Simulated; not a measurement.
```
Hf O
1.0
     4.81353    0.00000    0.00000
     0.00000    4.81353    0.00000
     0.00000    0.00000    3.20542
Hf O
2 4
Direct
  0.00000 0.00000 0.00000
  0.50000 0.50000 0.50000
  0.19535 0.80465 0.50000
  0.30465 0.30465 0.00000
  0.69535 0.69535 0.00000
  0.80465 0.19535 0.50000
```

Space group P4₂/mnm; a cell that goes back to a database of computed crystals (as listed there, or changed since), not necessarily the ambient phase; computed pressure about 8 GPa in this cell.

Computed with DFT PBE, scalar-relativistic, plane waves, PAW.

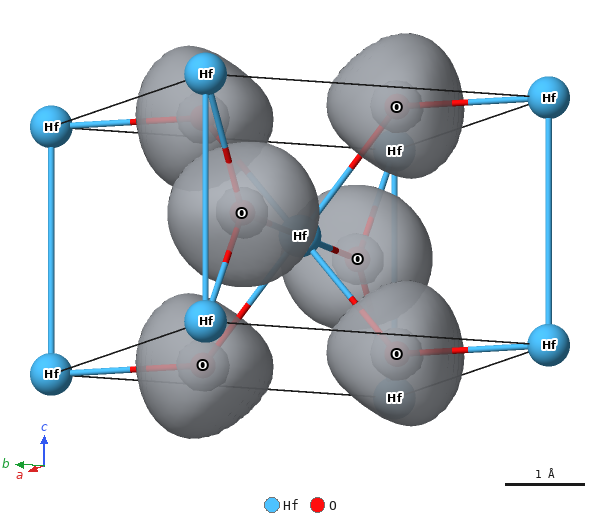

HfO₂. Isosurface of the ELF at 0.65 (grey), seen at an oblique angle. Core shells and regions of very low density are left out. Sticks mark near contacts.

> Describe the localisation domains.

The surface consists of four regions wrapped around O (the valence shell of each), counted in one cell of 6 atoms. Regions shared between cells count once. Along the contacts the grid gives the following. Hf–O (2.07 Å): the ELF peaks at about 0.85 in the valence shell of O, 0.6 Å from its nucleus, and drops to about 0.20 between the two atoms (no localised pair shows between them). Hf–Hf (3.21 Å): the ELF is about 0.10 at the midpoint; no shared electron pair shows on this line.

> Does the calculation give a band gap?

It is gapped, with a Kohn–Sham gap of 4.0 eV on the k-point mesh (the band edges may lie off the mesh, which would make the gap smaller).

The PBE relaxation behind this (6 atoms in its input) took 20 s on one thread of Intel Xeon Platinum 8375C (Ice Lake). The command was `dft run input.yaml --threads 1 --pin off --max-ram 2560MiB --backend cpu --events-out ev --progress --plain --runs-dir out`. The host was shared with other jobs. The program was a development build.
